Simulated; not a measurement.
## Two runs on Ge$_{2}$Sb$_{2}$Te$_{5}$

System: Ge$_{2}$Sb$_{2}$Te$_{5}$ (P1, 9 atoms in the cell).
Method of run 1: DFT PBEsol, scalar-relativistic, plane waves, PAW, no spin polarisation.

The structure derives from a Materials Project entry. Text and figures count atoms from 1; the logs count them from 0 in places.

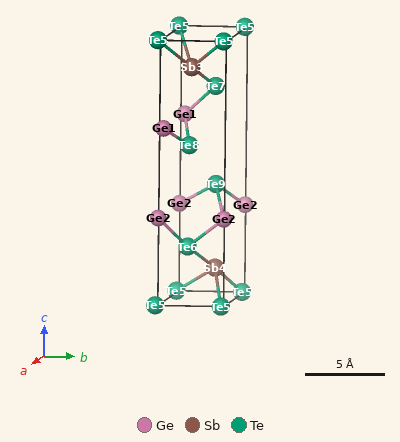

Figure 1. The input geometry (ball-and-stick view of the cell of the calculation, set on other vectors, seen slightly off an axis; atoms are numbered from 1 in the order of the input). An atom can appear more than once, as a periodic image.

### The input, run 1
```yaml
crystal:
  lattice:
    - [4.1835451379, -0.1115001576, 0.0658822171]
    - [-2.1883345379, 3.8413654952, -0.1434110976]
    - [0.2682194505, -0.5193208288, 17.2633195571]
  atoms:
    - { symbol: Ge, position: [-0.0304867444, -0.073363195, 0.3296740219] }
    - { symbol: Ge, position: [0.0267815459, 0.0004043036, 0.6689496715] }
    - { symbol: Sb, position: [0.2921187298, 0.6305293032, 0.1182290712] }
    - { symbol: Sb, position: [0.6405349939, 0.3687914188, 0.8945561147] }
    - { symbol: Te, position: [0.0443993982, 0.0390646945, -0.0005442613] }
    - { symbol: Te, position: [0.3537216647, 0.6508189387, 0.7926444463] }
    - { symbol: Te, position: [0.6861008609, 0.3749058456, 0.2072599541] }
    - { symbol: Te, position: [0.3092756574, 0.6569531095, 0.4132625603] }
    - { symbol: Te, position: [0.6775538937, 0.3518955811, 0.5759684215] }
basis:
  ecutwfc: 420
kpoints:
  mp_grid: { grid: [12, 12, 4] }
hamiltonian:
  xc: pbesol
scf:
  occupations: { method: gaussian, width: 0.15 }
output:
  forces: true
  stress: true
  eigenvalues: true
```

Command:
```bash
dft run input.yaml --threads 2 --pin off --max-ram 5120MiB --backend cpu --events-out ev --progress --plain --runs-dir out
```

Hardware: 2 threads of Intel Xeon (Granite Rapids), 192 GiB of memory available, shared host.

### Output, shortened to warnings, some set-up lines, iterations and results (run 1)
```
Basis set: ecut = 420 eV, 5305 PW (Γ), exchange–correlation on 60×60×240 points (8 copies of the dense FFT grid, shifted against one another)
Symmetry: 1 space group operations
k-points: 292 of 576 (time reversal used)
Initial density: superposition of atomic densities (neutral atoms: chi_scale 0, normalization atom), corrected by the library's trained network
[...]
SCF iter   1: F=—  HF=-55830.573809 eV  |F-HF|=—  |Δ(HF+E_count)|=         —  Δρ=2.93e-3  dr2=2.33e-1  ethr=1.77e-3  ⟨swp⟩=7.7  Hψ=96887  notcnv=0
SCF iter   2: F=—  HF=-55830.578405 eV  |F-HF|=—  |Δ(HF+E_count)|=   4.60e-3  Δρ=2.64e-3  dr2=4.79e-1  ethr=1.69e-4  ⟨swp⟩=2.5  Hψ=38382  notcnv=0  defer=218
SCF iter   3: F=—  HF=-55830.551041 eV  |F-HF|=—  |Δ(HF+E_count)|=   2.74e-2  Δρ=7.76e-4  dr2=2.03e-2  ethr=1.69e-4  ⟨swp⟩=2.0  Hψ=25312  notcnv=0  defer=218
SCF iter   4: F=—  HF=-55830.549610 eV  |F-HF|=—  |Δ(HF+E_count)|=   1.43e-3  Δρ=2.00e-4  dr2=4.07e-4  ethr=1.47e-5  ⟨swp⟩=1.2  Hψ=27548  notcnv=0  defer=54
SCF iter   5: F=—  HF=-55830.549529 eV  |F-HF|=—  |Δ(HF+E_count)|=   8.08e-5  Δρ=6.11e-5  dr2=5.89e-5  ethr=2.95e-7  ⟨swp⟩=2.0  Hψ=42634  notcnv=0  defer=54
SCF iter   6: F=—  HF=-55830.549478 eV  |F-HF|=—  |Δ(HF+E_count)|=   5.13e-5  Δρ=1.74e-5  dr2=2.41e-6  ethr=4.27e-8  ⟨swp⟩=2.0  Hψ=41154  notcnv=0  defer=6
SCF iter   7: F=—  HF=-55830.549478 eV  |F-HF|=—  |Δ(HF+E_count)|=   1.42e-7  Δρ=5.72e-6  dr2=1.98e-7  ethr=1.74e-9  ⟨swp⟩=2.0  Hψ=42583  notcnv=0  defer=6
SCF iter   8: F=-55830.549478 eV  HF=-55830.549478 eV  |F-HF|=1.00e-9  |Δ(HF+E_count)|=   6.17e-9  Δρ=2.18e-6  dr2=1.46e-8  ethr=7.25e-11  ⟨swp⟩=11.3  Hψ=113285  notcnv=0
SCF 1 converged in 8 iterations: F = -55830.549478 eV  dr2 = 1.46e-8
SCF converged after 8 iterations
Free energy (F): -55830.549478 eV
Harris-Foulkes:  -55830.549478 eV  (|F-HF|=1.00e-9)
Internal energy: -55830.531654 eV  (E = F + TS)
E sigma→0 (E₀):  -55830.540566 eV
Entropy (-TS):   -0.017824 eV (-1.980 meV/atom)
Fermi energy:    9.038673 eV
--- Per-component energies (eV) ---
  E_band       = -1957.668374
  E_kinetic    = 1538.137298
  E_local      = -14662.311084  (includes V_loc(G=0)·N_el)
  E_nonlocal   = 19.481938
  E_hartree    = 7742.155260
  E_xc         = -1041.441603
  E_vxc        = -842.551958  (∫ρ·V_xc dr)
  E_paw        = -35869.595597  (= ΣΔE_a)
  E_vpaw       = -3494.738694  (= ΣTr[D̂ρ^β])
  E_aug_tail   = -0.000334  (compensation charges beyond the density's cutoff)
  E_ewald      = -13561.331193
  E_core_change = 4.373662  (= ΣΔE_core)
  E_smearing   = -0.017824  (= −TS)
  E_closure    = 0.000000  (closes the sum)
  Σ components = -55830.549478   (vs F -55830.549478, Δ=0.00e0)
--- Forces (eV/Å), atoms counted from 1 ---
  atom   1  Ge    -0.13086197     0.58314927     0.42334513
  atom   2  Ge    -0.26395392     0.26748166    -0.75775638
  atom   3  Sb     0.94853797     1.01675506    -1.16790634
  atom   4  Sb     0.98730999    -0.14162153    -0.71581392
  atom   5  Te    -0.80519600    -0.67148615     0.66533365
  atom   6  Te    -0.31404380     0.34524594    -0.24508337
  atom   7  Te    -0.95685634    -0.93880329     1.18093861
  atom   8  Te     0.16001202    -0.11587552    -0.17261611
  atom   9  Te     0.37505593    -0.34484222     0.78955574
  max |Σ_I F_I| component: 3.89e-6 eV/Å
--- Stress (GPa, compression-positive) ---
        0.686444       2.014377      -2.335224
        2.014377      -0.236761       0.675864
       -2.335224       0.675864       0.995146
  P = ⅓ Tr σ = 0.4816 GPa (4.816 kbar)
```

For run 2 the input was changed thus:
```diff
-    - [4.1835451379, -0.1115001576, 0.0658822171]
-    - [-2.1883345379, 3.8413654952, -0.1434110976]
-    - [0.2682194505, -0.5193208288, 17.2633195571]
+    - [4.2017340711, 0.0, 0.0]
+    - [-2.1008670355, 3.6388084455, 0.0]
+    - [0.0, 0.0, 17.1060849616]
-    - { symbol: Ge, position: [-0.0304867444, -0.073363195, 0.3296740219] }
-    - { symbol: Ge, position: [0.0267815459, 0.0004043036, 0.6689496715] }
-    - { symbol: Sb, position: [0.2921187298, 0.6305293032, 0.1182290712] }
-    - { symbol: Sb, position: [0.6405349939, 0.3687914188, 0.8945561147] }
-    - { symbol: Te, position: [0.0443993982, 0.0390646945, -0.0005442613] }
-    - { symbol: Te, position: [0.3537216647, 0.6508189387, 0.7926444463] }
-    - { symbol: Te, position: [0.6861008609, 0.3749058456, 0.2072599541] }
-    - { symbol: Te, position: [0.3092756574, 0.6569531095, 0.4132625603] }
-    - { symbol: Te, position: [0.6775538937, 0.3518955811, 0.5759684215] }
+    - { symbol: Ge, position: [-0.0037437852, 0.0032903666, 0.3374302469] }
+    - { symbol: Ge, position: [0.0129189231, 0.015406841, 0.6621749637] }
+    - { symbol: Sb, position: [0.3467514838, 0.6677580739, 0.1146268155] }
+    - { symbol: Sb, position: [0.6641050551, 0.336761991, 0.881673807] }
+    - { symbol: Te, position: [-0.0202508874, -0.0162973895, -0.0002833833] }
+    - { symbol: Te, position: [0.3293799353, 0.6698178993, 0.7827392961] }
+    - { symbol: Te, position: [0.6608612284, 0.3244320374, 0.217774668] }
+    - { symbol: Te, position: [0.3470828744, 0.6709965182, 0.4216044843] }
+    - { symbol: Te, position: [0.6628951727, 0.3278336622, 0.5822591018] }
```

What does this change do to the results?

With the same functional and potentials, run 2 lies 104.0 meV per atom lower. The largest force goes from 1.816 to 0.389 eV/Å. The volume per atom goes from 30.32 to 29.06 Å³. The SCF takes 11 iterations against 8. The plane waves at Γ go from 5305 to 5019.

### Output, shortened to warnings, some set-up lines, iterations and results (run 2)
```
Basis set: ecut = 420 eV, 5019 PW (Γ), exchange–correlation on 60×60×240 points (8 copies of the dense FFT grid, shifted against one another)
Symmetry: 1 space group operations
k-points: 292 of 576 (time reversal used)
Initial density: superposition of atomic densities (neutral atoms: chi_scale 0, normalization atom), corrected by the library's trained network
[...]
SCF iter   1: F=—  HF=-55831.506751 eV  |F-HF|=—  |Δ(HF+E_count)|=         —  Δρ=2.81e-3  dr2=1.36e-1  ethr=1.77e-3  ⟨swp⟩=7.2  Hψ=95381  notcnv=0
SCF iter   2: F=—  HF=-55831.492570 eV  |F-HF|=—  |Δ(HF+E_count)|=   1.42e-2  Δρ=1.77e-3  dr2=6.99e-2  ethr=9.89e-5  ⟨swp⟩=1.4  Hψ=28227  notcnv=0
SCF iter   3: F=—  HF=-55831.487137 eV  |F-HF|=—  |Δ(HF+E_count)|=   5.43e-3  Δρ=8.00e-4  dr2=1.72e-2  ethr=5.07e-5  ⟨swp⟩=2.5  Hψ=34722  notcnv=0
SCF iter   4: F=—  HF=-55831.485966 eV  |F-HF|=—  |Δ(HF+E_count)|=   1.17e-3  Δρ=3.65e-4  dr2=7.21e-3  ethr=1.25e-5  ⟨swp⟩=2.0  Hψ=24438  notcnv=0
SCF iter   5: F=—  HF=-55831.485702 eV  |F-HF|=—  |Δ(HF+E_count)|=   2.64e-4  Δρ=2.86e-4  dr2=1.18e-3  ethr=5.22e-6  ⟨swp⟩=2.0  Hψ=25646  notcnv=0
SCF iter   6: F=—  HF=-55831.485515 eV  |F-HF|=—  |Δ(HF+E_count)|=   1.87e-4  Δρ=1.19e-4  dr2=3.12e-4  ethr=8.57e-7  ⟨swp⟩=2.0  Hψ=27109  notcnv=0
SCF iter   7: F=—  HF=-55831.485492 eV  |F-HF|=—  |Δ(HF+E_count)|=   2.33e-5  Δρ=4.50e-5  dr2=2.42e-5  ethr=2.26e-7  ⟨swp⟩=1.9  Hψ=23254  notcnv=0
SCF iter   8: F=—  HF=-55831.485354 eV  |F-HF|=—  |Δ(HF+E_count)|=   1.38e-4  Δρ=2.61e-5  dr2=2.43e-6  ethr=1.75e-8  ⟨swp⟩=2.0  Hψ=33567  notcnv=0
SCF iter   9: F=—  HF=-55831.485353 eV  |F-HF|=—  |Δ(HF+E_count)|=   5.92e-7  Δρ=9.36e-6  dr2=5.51e-7  ethr=1.76e-9  ⟨swp⟩=2.0  Hψ=35819  notcnv=0
SCF iter  10: F=—  HF=-55831.485353 eV  |F-HF|=—  |Δ(HF+E_count)|=   4.93e-8  Δρ=4.77e-6  dr2=1.46e-7  ethr=3.99e-10  ⟨swp⟩=2.0  Hψ=32606  notcnv=0
SCF iter  11: F=-55831.485353 eV  HF=-55831.485353 eV  |F-HF|=2.96e-8  |Δ(HF+E_count)|=   2.05e-8  Δρ=2.37e-6  dr2=4.95e-8  ethr=7.25e-11  ⟨swp⟩=10.2  Hψ=105131  notcnv=0
SCF 1 converged in 11 iterations: F = -55831.485353 eV  dr2 = 4.95e-8
SCF converged after 11 iterations
Free energy (F): -55831.485353 eV
Harris-Foulkes:  -55831.485353 eV  (|F-HF|=2.96e-8)
Internal energy: -55831.474246 eV  (E = F + TS)
E sigma→0 (E₀):  -55831.479800 eV
Entropy (-TS):   -0.011106 eV (-1.234 meV/atom)
Fermi energy:    9.835425 eV
--- Per-component energies (eV) ---
  E_band       = -1875.574757
  E_kinetic    = 1539.312596
  E_local      = -13965.342400  (includes V_loc(G=0)·N_el)
  E_nonlocal   = 19.753106
  E_hartree    = 7435.153171
  E_xc         = -1042.783189
  E_vxc        = -844.372940  (∫ρ·V_xc dr)
  E_paw        = -35869.853082  (= ΣΔE_a)
  E_vpaw       = -3495.227536  (= ΣTr[D̂ρ^β])
  E_aug_tail   = -0.000355  (compensation charges beyond the density's cutoff)
  E_ewald      = -13952.087756
  E_core_change = 4.373662  (= ΣΔE_core)
  E_smearing   = -0.011106  (= −TS)
  E_closure    = -0.000000  (closes the sum)
  Σ components = -55831.485353   (vs F -55831.485353, Δ=0.00e0)
--- Forces (eV/Å), atoms counted from 1 ---
  atom   1  Ge     0.25429747     0.02680685     0.10254916
  atom   2  Ge    -0.12325670    -0.27700880     0.24321052
  atom   3  Sb    -0.25841725    -0.12913052     0.11923388
  atom   4  Sb    -0.00351766    -0.02315715     0.27512450
  atom   5  Te     0.21554557     0.21184340    -0.09120308
  atom   6  Te     0.00218451    -0.06841531    -0.27650468
  atom   7  Te     0.12694848     0.08287201    -0.01279291
  atom   8  Te    -0.31306098    -0.09383156    -0.10335618
  atom   9  Te     0.09927691     0.27002184    -0.25624875
  max |Σ_I F_I| component: 1.25e-5 eV/Å
--- Stress (GPa, compression-positive) ---
        0.371280       0.148687      -0.319448
        0.148687       0.216213      -0.162068
       -0.319448      -0.162068       0.421225
  P = ⅓ Tr σ = 0.3362 GPa (3.362 kbar)
```

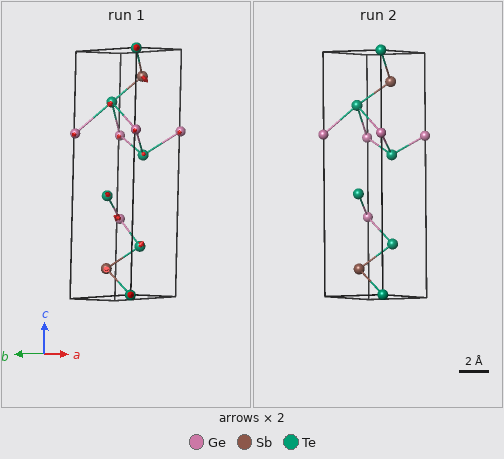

Figure 2. The two input geometries at one scale (ball-and-stick view of the cell of the calculation, seen at an oblique angle). The red arrows on the first give the shifts of the atoms relative to the cell, with their mean removed, magnified 2 times. A Ge atom moves most relative to the cell: 0.31 Å. By element the largest moves are Ge 0.31 Å, Sb 0.30 Å, Te 0.26 Å. (The mean shift of all atoms is removed.) The drawn cell changes as follows: a 4.186 → 4.202 Å (+0.4 %), b 4.423 → 4.202 Å (−5.0 %), c 17.273 → 17.106 Å (−1.0 %), α 93.8° → 90.0°, β 88.2° → 90.0°, γ 121.2° → 120.0°; the volume changes by −4.2 %. Among the contacts that change: Ge–Te 3.600 → 3.146 Å, Sb–Te 2.662 → 3.057 Å, Sb–Te 2.815 → 3.206 Å, Ge–Te 3.157 → 2.772 Å.

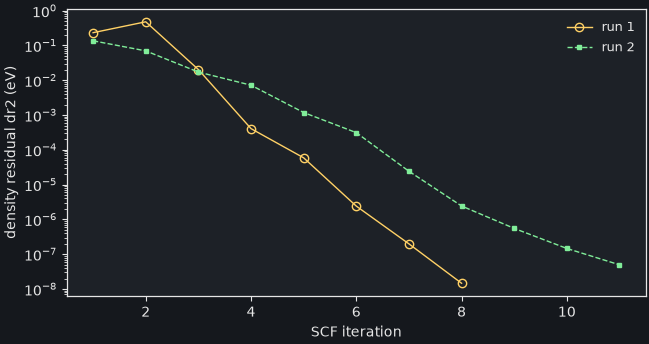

Figure 3. Convergence of the two runs: density residual dr2 against the SCF iteration. Run 1 takes 8 iterations in all, and run 2 takes 11.

### The two runs side by side

| quantity | run 1 | run 2 |
| --- | --- | --- |
| outcome | converged | converged |
| free energy per atom (eV) | −6203.3944 | −6203.4984 |
| energy per atom, smearing taken to zero (eV) | −6203.3934 | −6203.4978 |
| gap on the mesh (eV) | 0.00 | 0.00 |
| pressure (GPa) | 0.48 | 0.34 |
| volume per atom (Å³) | 30.32 | 29.06 |
| largest force (eV/Å) | 1.816 | 0.389 |
| SCF iterations | 8 | 11 |
| irreducible k-points | 292 | 292 |
| plane waves at Γ | 5305 | 5019 |
| wall time (shared host) | 2.5 min | 2.6 min |
